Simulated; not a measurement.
Geometry relaxation, with input and output: TiSi$_{8}$ (part 2 of 3)

Continued. System: TiSi$_{8}$ (slab, 9 atoms in the cell). Method: DFT PBEsol, scalar-relativistic, plane waves, PAW; cutoff 420 eV, 8×6×1 k-mesh, Gaussian smearing of 0.05 eV, collinear spins. The structure derives from an entry of the Crystallography Open Database. The run did not end well. The input holds or restrains some coordinates. It belongs to a series of runs on one base structure; here: Ti put at a hollow Si-Si-Si site.

Geometry of the input (Å; fractional positions):
```
3.8417  0.0000  0.0000
0.0000  5.4330  0.0000
0.0000  0.0000  24.7626
Si 0.5000  0.0000  0.3433
Si 0.0000  0.2500  0.3433
Si 0.0000  0.5000  0.4208
Si 0.5000  0.7500  0.4208
Si 0.5000  0.0046  0.4985
Si 0.0000  0.2454  0.4985
Si 0.0000  0.5107  0.5708
Si 0.5000  0.7393  0.5708
Ti 0.5000  0.2536  0.6241
```

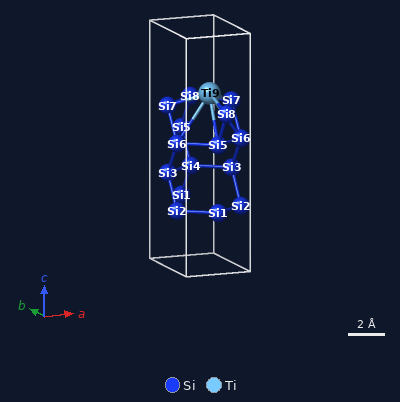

Fig. 1: The geometry at step 3 of the log (ball-and-stick view of the cell of the calculation, with the vacuum cut short, seen slightly off an axis; bonded neighbours outside the cell are drawn too; atoms are numbered from 1 in the order of the input).

**What the program printed, continued**
```
SCF iter   1: F=—  HF=-7440.642891 eV  |F-HF|=—  |Δ(HF+E_count)|=         —  Δρ=5.99e-3 (↑5.99e-3 ↓4.73e-3)  dr2=1.32e-1  dr2_m=1.08e-1  M=1.915 μB ∫|m|=2.883 μB  β_m=1.00  ethr=2.81e-4  p=0.156 e·Å  D=5.46e-2 V/Å  ΔV_dip=-1.35 eV  dr2_dipole=2.72e-3  V_vac-E_F(+/−)=3.49/4.84 eV  ⟨swp⟩=1.9  Hψ=5806  notcnv=0  defer=122
efield: sawtooth ramp at fractional position 0.9637 (handed on by an earlier solve), width 0.0400; the density the first Hamiltonian is built on has a dipole p = 0.156 e·Å; the dipole correction subtracts the counter field D = 5.46e-2 V/Å, which shifts the + side's vacuum level by -1.35 eV against the − side's; the planar-averaged density in the ramp window peaks in size at 1.0e-6 e/Å³
preconditioner: auto → LDOS  [metal: Δε(μ)=0.013 eV  Ē_g=6.338 eV  σ=0.050 eV  W_gap=0.14  n_scr=50 (ndim 8)  ℏωp=9.8 eV  f_vac=0.562  D(μ)=5.76/eV (n_scr^D=24)]
spin=Collinear: LDOS preconditioning applied to the charge; magnetization (m = ρ↑ − ρ↓) channel mixes plain (no charge-response kernel on spin).
SCF iter   2: F=—  HF=-7440.735184 eV  |F-HF|=—  |Δ(HF+E_count)|=   9.23e-2  Δρ=2.04e-3 (↑2.04e-3 ↓1.63e-3)  dr2=4.92e-2  dr2_m=1.61e-3  M=1.898 μB ∫|m|=2.819 μB  β_m=0.34  ethr=2.81e-4  p=0.155 e·Å  D=5.44e-2 V/Å  ΔV_dip=-1.35 eV  dr2_dipole=1.36e-4  V_vac-E_F(+/−)=3.50/4.85 eV  ⟨swp⟩=3.2  Hψ=2617  notcnv=0  defer=125
density mixer auto → msr1: a metal under ldos (density of states about μ 1.19 of a free-electron gas's, 50 screened modes)
SCF iter   3: F=—  HF=-7440.732135 eV  |F-HF|=—  |Δ(HF+E_count)|=   3.05e-3  Δρ=1.33e-3 (↑1.08e-3 ↓1.33e-3)  dr2=1.46e-2  dr2_m=2.05e-3  M=1.903 μB ∫|m|=2.819 μB  β_m=0.62  ethr=1.12e-4  p=0.157 e·Å  D=5.51e-2 V/Å  ΔV_dip=-1.36 eV  dr2_dipole=8.46e-5  V_vac-E_F(+/−)=3.49/4.86 eV  ⟨swp⟩=2.5  Hψ=1734  notcnv=0  defer=125
SCF iter   4: F=—  HF=-7440.737611 eV  |F-HF|=—  |Δ(HF+E_count)|=   5.48e-3  Δρ=3.03e-4 (↑3.03e-4 ↓2.43e-4)  dr2=7.52e-4  dr2_m=1.70e-4  M=1.910 μB ∫|m|=2.838 μB  β_m=0.81  ethr=3.33e-5  p=0.158 e·Å  D=5.52e-2 V/Å  ΔV_dip=-1.37 eV  dr2_dipole=4.34e-5  V_vac-E_F(+/−)=3.50/4.87 eV  ⟨swp⟩=2.4  Hψ=2298  notcnv=0  defer=125
SCF iter   5: F=—  HF=-7440.738375 eV  |F-HF|=—  |Δ(HF+E_count)|=   7.63e-4  Δρ=1.62e-4 (↑1.62e-4 ↓7.77e-5)  dr2=1.67e-4  dr2_m=4.19e-5  M=1.898 μB ∫|m|=2.827 μB  β_m=0.85  ethr=1.71e-6  p=0.157 e·Å  D=5.49e-2 V/Å  ΔV_dip=-1.36 eV  dr2_dipole=9.71e-6  V_vac-E_F(+/−)=3.51/4.87 eV  ⟨swp⟩=2.3  Hψ=2280  notcnv=0  defer=125
SCF iter   6: F=—  HF=-7440.738472 eV  |F-HF|=—  |Δ(HF+E_count)|=   9.66e-5  Δρ=1.28e-4 (↑1.28e-4 ↓6.26e-5)  dr2=5.10e-4  dr2_m=2.87e-5  M=1.889 μB ∫|m|=2.817 μB  β_m=0.93  ethr=3.79e-7  p=0.157 e·Å  D=5.50e-2 V/Å  ΔV_dip=-1.36 eV  dr2_dipole=2.32e-4  V_vac-E_F(+/−)=3.51/4.87 eV  ⟨swp⟩=2.0  Hψ=2127  notcnv=0  defer=125
SCF iter   7: F=—  HF=-7440.738523 eV  |F-HF|=—  |Δ(HF+E_count)|=   5.19e-5  Δρ=8.40e-5 (↑8.40e-5 ↓5.66e-5)  dr2=2.98e-4  dr2_m=1.42e-5  M=1.883 μB ∫|m|=2.810 μB  β_m=0.96  ethr=3.79e-7  p=0.158 e·Å  D=5.53e-2 V/Å  ΔV_dip=-1.37 eV  dr2_dipole=1.37e-4  V_vac-E_F(+/−)=3.51/4.87 eV  ⟨swp⟩=1.9  Hψ=1435  notcnv=0  defer=125
SCF iter   8: F=—  HF=-7440.738667 eV  |F-HF|=—  |Δ(HF+E_count)|=   1.44e-4  Δρ=4.40e-5 (↑4.40e-5 ↓4.05e-5)  dr2=2.91e-5  dr2_m=6.01e-6  M=1.860 μB ∫|m|=2.785 μB  β_m=0.98  ethr=3.79e-7  p=0.160 e·Å  D=5.60e-2 V/Å  ΔV_dip=-1.39 eV  dr2_dipole=4.14e-6  V_vac-E_F(+/−)=3.49/4.88 eV  ⟨swp⟩=2.5  Hψ=2157  notcnv=0  defer=125
iter 9 did not close the SCF: its close was put off for a magnetic moment that had not settled (scf_convergence_deferred on its scf_iter line)
SCF iter   9: F=-7440.738723 eV  HF=-7440.738724 eV  |F-HF|=1.73e-6  |Δ(HF+E_count)|=   5.71e-5  Δρ=4.25e-5 (↑4.25e-5 ↓3.87e-5)  dr2=1.63e-5  dr2_m=6.04e-6  M=1.849 μB ∫|m|=2.771 μB  β_m=0.99  ethr=6.62e-8  p=0.161 e·Å  D=5.62e-2 V/Å  ΔV_dip=-1.39 eV  dr2_dipole=3.96e-6  V_vac-E_F(+/−)=3.49/4.88 eV  ⟨swp⟩=16.5  Hψ=7150  notcnv=0
iter 10 did not close the SCF: its close was put off for a magnetic moment that had not settled (scf_convergence_deferred on its scf_iter line)
SCF iter  10: F=-7440.738797 eV  HF=-7440.738806 eV  |F-HF|=8.81e-6  |Δ(HF+E_count)|=   8.14e-5  Δρ=3.70e-5 (↑3.49e-5 ↓3.70e-5)  dr2=2.20e-5  dr2_m=4.89e-6  M=1.833 μB ∫|m|=2.752 μB  β_m=1.00  ethr=3.69e-8  p=0.161 e·Å  D=5.64e-2 V/Å  ΔV_dip=-1.40 eV  dr2_dipole=3.14e-6  V_vac-E_F(+/−)=3.49/4.88 eV  ⟨swp⟩=5.8  Hψ=6478  notcnv=0
iter 11 did not close the SCF: its close was put off for a magnetic moment that had not settled (scf_convergence_deferred on its scf_iter line)
SCF iter  11: F=-7440.738869 eV  HF=-7440.738877 eV  |F-HF|=8.35e-6  |Δ(HF+E_count)|=   7.17e-5  Δρ=3.31e-5 (↑3.31e-5 ↓2.75e-5)  dr2=1.67e-5  dr2_m=3.30e-6  M=1.819 μB ∫|m|=2.733 μB  β_m=0.32  ethr=3.69e-8  p=0.161 e·Å  D=5.64e-2 V/Å  ΔV_dip=-1.40 eV  dr2_dipole=3.09e-6  V_vac-E_F(+/−)=3.49/4.89 eV  ⟨swp⟩=5.8  Hψ=6439  notcnv=0
SCF iter  12: F=-7440.738918 eV  HF=-7440.738915 eV  |F-HF|=3.82e-6  |Δ(HF+E_count)|=   3.71e-5  Δρ=2.45e-5 (↑2.45e-5 ↓2.19e-5)  dr2=4.03e-6  dr2_m=2.11e-6  M=1.810 μB ∫|m|=2.721 μB  ethr=3.69e-8  p=0.161 e·Å  D=5.65e-2 V/Å  ΔV_dip=-1.40 eV  dr2_dipole=1.06e-7  V_vac-E_F(+/−)=3.49/4.89 eV  ⟨swp⟩=5.2  Hψ=5921  notcnv=0
SCF 2 converged in 12 iterations: F = -7440.738918 eV  dr2 = 4.03e-6
relax step   2: F+E_penalty+E_count = -7440.73891841 eV  Δ(F+E_penalty+E_count) = -5.360e-1 eV  max|allowed force component| = 1.218e0 eV/Å  Δτ_max = 0.1948 Å  (12 SCF iters, dr2 threshold 1.00e-4 eV, accepted)
SCF iter   1: F=—  HF=-7441.011450 eV  |F-HF|=—  |Δ(HF+E_count)|=         —  Δρ=5.85e-3 (↑5.85e-3 ↓5.29e-3)  dr2=1.92e-1  dr2_m=1.23e-1  M=1.596 μB ∫|m|=2.355 μB  β_m=1.00  ethr=2.73e-3  p=0.161 e·Å  D=5.65e-2 V/Å  ΔV_dip=-1.40 eV  dr2_dipole=3.88e-2  V_vac-E_F(+/−)=3.48/4.88 eV  ⟨swp⟩=4.5  Hψ=4004  notcnv=0  defer=76
efield: sawtooth ramp at fractional position 0.9637 (handed on by an earlier solve), width 0.0400; the density the first Hamiltonian is built on has a dipole p = 0.161 e·Å; the dipole correction subtracts the counter field D = 5.65e-2 V/Å, which shifts the + side's vacuum level by -1.40 eV against the − side's; the planar-averaged density in the ramp window peaks in size at 1.0e-6 e/Å³
preconditioner: auto → LDOS  [metal: Δε(μ)=0.008 eV  Ē_g=6.359 eV  σ=0.050 eV  W_gap=0.09  n_scr=50 (ndim 8)  ℏωp=9.8 eV  f_vac=0.569  D(μ)=5.98/eV (n_scr^D=24)]
spin=Collinear: LDOS preconditioning applied to the charge; magnetization (m = ρ↑ − ρ↓) channel mixes plain (no charge-response kernel on spin).
SCF iter   2: F=—  HF=-7441.095660 eV  |F-HF|=—  |Δ(HF+E_count)|=   8.42e-2  Δρ=1.98e-3 (↑1.98e-3 ↓1.58e-3)  dr2=8.44e-2  dr2_m=3.10e-3  M=1.539 μB ∫|m|=2.202 μB  β_m=0.34  ethr=4.36e-4  p=0.166 e·Å  D=5.79e-2 V/Å  ΔV_dip=-1.43 eV  dr2_dipole=1.83e-2  V_vac-E_F(+/−)=3.47/4.91 eV  ⟨swp⟩=2.8  Hψ=2837  notcnv=0  defer=122
density mixer auto → msr1: a metal under ldos (density of states about μ 1.24 of a free-electron gas's, 50 screened modes)
SCF iter   3: F=—  HF=-7441.082637 eV  |F-HF|=—  |Δ(HF+E_count)|=   1.30e-2  Δρ=1.53e-3 (↑1.30e-3 ↓1.53e-3)  dr2=2.82e-2  dr2_m=5.66e-3  M=1.560 μB ∫|m|=2.180 μB  β_m=0.62  ethr=1.92e-4  p=0.171 e·Å  D=5.98e-2 V/Å  ΔV_dip=-1.48 eV  dr2_dipole=8.36e-3  V_vac-E_F(+/−)=3.45/4.94 eV  ⟨swp⟩=2.5  Hψ=1642  notcnv=0  defer=122
SCF iter   4: F=—  HF=-7441.091033 eV  |F-HF|=—  |Δ(HF+E_count)|=   8.40e-3  Δρ=4.86e-4 (↑4.86e-4 ↓3.53e-4)  dr2=1.57e-3  dr2_m=6.66e-4  M=1.614 μB ∫|m|=2.232 μB  β_m=0.78  ethr=6.40e-5  p=0.178 e·Å  D=6.24e-2 V/Å  ΔV_dip=-1.54 eV  dr2_dipole=4.14e-4  V_vac-E_F(+/−)=3.43/4.98 eV  ⟨swp⟩=2.3  Hψ=2286  notcnv=0  defer=122
SCF iter   5: F=—  HF=-7441.092136 eV  |F-HF|=—  |Δ(HF+E_count)|=   1.10e-3  Δρ=3.29e-4 (↑3.29e-4 ↓2.26e-4)  dr2=2.68e-4  dr2_m=2.88e-4  M=1.601 μB ∫|m|=2.209 μB  β_m=0.89  ethr=3.57e-6  p=0.177 e·Å  D=6.18e-2 V/Å  ΔV_dip=-1.53 eV  dr2_dipole=1.02e-11  V_vac-E_F(+/−)=3.45/4.98 eV  ⟨swp⟩=2.2  Hψ=2053  notcnv=0  defer=122
SCF iter   6: F=—  HF=-7441.093637 eV  |F-HF|=—  |Δ(HF+E_count)|=   1.50e-3  Δρ=2.08e-4 (↑2.08e-4 ↓1.98e-4)  dr2=3.24e-4  dr2_m=1.59e-4  M=1.576 μB ∫|m|=2.157 μB  β_m=0.94  ethr=6.09e-7  p=0.176 e·Å  D=6.17e-2 V/Å  ΔV_dip=-1.53 eV  dr2_dipole=7.10e-5  V_vac-E_F(+/−)=3.46/4.99 eV  ⟨swp⟩=3.2  Hψ=2511  notcnv=0  defer=122
SCF iter   7: F=—  HF=-7441.094478 eV  |F-HF|=—  |Δ(HF+E_count)|=   8.41e-4  Δρ=1.60e-4 (↑1.43e-4 ↓1.60e-4)  dr2=4.01e-4  dr2_m=8.39e-5  M=1.560 μB ∫|m|=2.116 μB  β_m=0.92  ethr=6.09e-7  p=0.177 e·Å  D=6.21e-2 V/Å  ΔV_dip=-1.54 eV  dr2_dipole=9.74e-5  V_vac-E_F(+/−)=3.46/5.00 eV  ⟨swp⟩=3.2  Hψ=2540  notcnv=0  defer=122
SCF iter   8: F=—  HF=-7441.095181 eV  |F-HF|=—  |Δ(HF+E_count)|=   7.02e-4  Δρ=1.04e-4 (↑1.04e-4 ↓9.95e-5)  dr2=3.57e-5  dr2_m=4.30e-5  M=1.544 μB ∫|m|=2.099 μB  β_m=0.96  ethr=6.09e-7  p=0.179 e·Å  D=6.27e-2 V/Å  ΔV_dip=-1.55 eV  dr2_dipole=3.88e-7  V_vac-E_F(+/−)=3.46/5.01 eV  ⟨swp⟩=3.1  Hψ=2656  notcnv=0  defer=122
SCF iter   9: F=—  HF=-7441.095362 eV  |F-HF|=—  |Δ(HF+E_count)|=   1.82e-4  Δρ=8.66e-5 (↑8.22e-5 ↓8.66e-5)  dr2=2.75e-5  dr2_m=3.08e-5  M=1.544 μB ∫|m|=2.099 μB  β_m=0.98  ethr=8.10e-8  p=0.179 e·Å  D=6.27e-2 V/Å  ΔV_dip=-1.55 eV  dr2_dipole=5.47e-6  V_vac-E_F(+/−)=3.46/5.01 eV  ⟨swp⟩=3.3  Hψ=2692  notcnv=0  defer=122
SCF iter  10: F=—  HF=-7441.095589 eV  |F-HF|=—  |Δ(HF+E_count)|=   2.27e-4  Δρ=5.49e-5 (↑5.49e-5 ↓5.37e-5)  dr2=1.43e-5  dr2_m=1.23e-5  M=1.543 μB ∫|m|=2.100 μB  β_m=0.40  ethr=6.25e-8  p=0.179 e·Å  D=6.27e-2 V/Å  ΔV_dip=-1.55 eV  dr2_dipole=7.91e-8  V_vac-E_F(+/−)=3.46/5.01 eV  ⟨swp⟩=15.1  Hψ=8382  notcnv=0
SCF iter  11: F=—  HF=-7441.095788 eV  |F-HF|=—  |Δ(HF+E_count)|=   1.99e-4  Δρ=6.54e-5 (↑6.54e-5 ↓4.39e-5)  dr2=1.35e-4  dr2_m=9.98e-6  M=1.548 μB ∫|m|=2.097 μB  β_m=0.64  ethr=3.25e-8  p=0.178 e·Å  D=6.24e-2 V/Å  ΔV_dip=-1.55 eV  dr2_dipole=3.73e-5  V_vac-E_F(+/−)=3.46/5.01 eV  ⟨swp⟩=4.0  Hψ=2936  notcnv=0
SCF iter  12: F=—  HF=-7441.096038 eV  |F-HF|=—  |Δ(HF+E_count)|=   2.50e-4  Δρ=5.79e-5 (↑5.79e-5 ↓3.98e-5)  dr2=1.37e-4  dr2_m=8.18e-6  M=1.565 μB ∫|m|=2.104 μB  β_m=0.39  ethr=3.25e-8  p=0.178 e·Å  D=6.22e-2 V/Å  ΔV_dip=-1.54 eV  dr2_dipole=5.85e-5  V_vac-E_F(+/−)=3.47/5.01 eV  ⟨swp⟩=4.2  Hψ=3453  notcnv=0  recentre
iter 13 did not close the SCF: its close was put off for a magnetic moment that had not settled (scf_convergence_deferred on its scf_iter line)
SCF iter  13: F=-7441.095915 eV  HF=-7441.095961 eV  |F-HF|=4.62e-5  |Δ(HF+E_count)|=   7.62e-5  Δρ=4.66e-5 (↑4.66e-5 ↓3.24e-5)  dr2=4.63e-5  dr2_m=6.15e-6  M=1.560 μB ∫|m|=2.096 μB  β_m=0.97  ethr=3.25e-8  p=0.178 e·Å  D=6.22e-2 V/Å  ΔV_dip=-1.54 eV  dr2_dipole=1.48e-5  V_vac-E_F(+/−)=3.47/5.01 eV  ⟨swp⟩=8.6  Hψ=6974  notcnv=0
SCF iter  14: F=—  HF=-7441.096170 eV  |F-HF|=—  |Δ(HF+E_count)|=   2.09e-4  Δρ=9.73e-5 (↑9.73e-5 ↓4.23e-5)  dr2=4.81e-4  dr2_m=1.40e-5  M=1.587 μB ∫|m|=2.141 μB  β_m=0.66  ethr=3.25e-8  p=0.177 e·Å  D=6.19e-2 V/Å  ΔV_dip=-1.53 eV  dr2_dipole=1.86e-4  V_vac-E_F(+/−)=3.47/5.00 eV  ⟨swp⟩=4.2  Hψ=3492  notcnv=0  recentre
iter 15 did not close the SCF: its close was put off for a magnetic moment that had not settled (scf_convergence_deferred on its scf_iter line)
SCF iter  15: F=-7441.096120 eV  HF=-7441.096133 eV  |F-HF|=1.36e-5  |Δ(HF+E_count)|=   3.70e-5  Δρ=2.48e-5 (↑2.48e-5 ↓2.48e-5)  dr2=1.49e-5  dr2_m=2.38e-6  M=1.582 μB ∫|m|=2.115 μB  β_m=0.99  ethr=3.25e-8  p=0.177 e·Å  D=6.20e-2 V/Å  ΔV_dip=-1.53 eV  dr2_dipole=5.15e-6  V_vac-E_F(+/−)=3.47/5.00 eV  ⟨swp⟩=7.2  Hψ=6908  notcnv=0
SCF iter  16: F=—  HF=-7441.096220 eV  |F-HF|=—  |Δ(HF+E_count)|=   8.71e-5  Δρ=5.66e-5 (↑5.66e-5 ↓1.96e-5)  dr2=1.99e-4  dr2_m=4.29e-6  M=1.617 μB ∫|m|=2.191 μB  β_m=1.00  ethr=3.25e-8  p=0.176 e·Å  D=6.16e-2 V/Å  ΔV_dip=-1.53 eV  dr2_dipole=8.05e-5  V_vac-E_F(+/−)=3.46/4.99 eV  ⟨swp⟩=4.2  Hψ=3494  notcnv=0  recentre
SCF iter  17: F=-7441.096164 eV  HF=-7441.096222 eV  |F-HF|=5.85e-5  |Δ(HF+E_count)|=   1.98e-6  Δρ=3.08e-5 (↑3.08e-5 ↓8.58e-6)  dr2=4.36e-5  dr2_m=1.07e-6  M=1.615 μB ∫|m|=2.179 μB  ethr=3.25e-8  p=0.176 e·Å  D=6.16e-2 V/Å  ΔV_dip=-1.53 eV  dr2_dipole=1.67e-5  V_vac-E_F(+/−)=3.47/4.99 eV  ⟨swp⟩=8.4  Hψ=6185  notcnv=0
SCF 3 converged in 17 iterations: F = -7441.096164 eV  dr2 = 4.36e-5
relax step   3: F+E_penalty+E_count = -7441.09616367 eV  Δ(F+E_penalty+E_count) = -3.572e-1 eV  max|allowed force component| = 1.051e0 eV/Å  Δτ_max = 0.1950 Å  (17 SCF iters, dr2 threshold 9.28e-5 eV, accepted)
iter 1 solved again at ethr=3.49e-4 eV; its pass at ethr=3.10e-3 eV (dr2=1.54e-1 eV) is discarded
```

Run time: the PBEsol relaxation behind this (9 atoms in its input) was stopped at its time limit after 7.1 min of wall time on 2 threads of Intel Xeon Platinum 8488C (Sapphire Rapids), with a peak memory of 1.1 GiB. The command was `dft run input.yaml --threads 2 --pin off --max-ram 5120MiB --backend cpu --events-out ev --progress --plain --runs-dir out`. The host was shared with other jobs. The program was a development build.
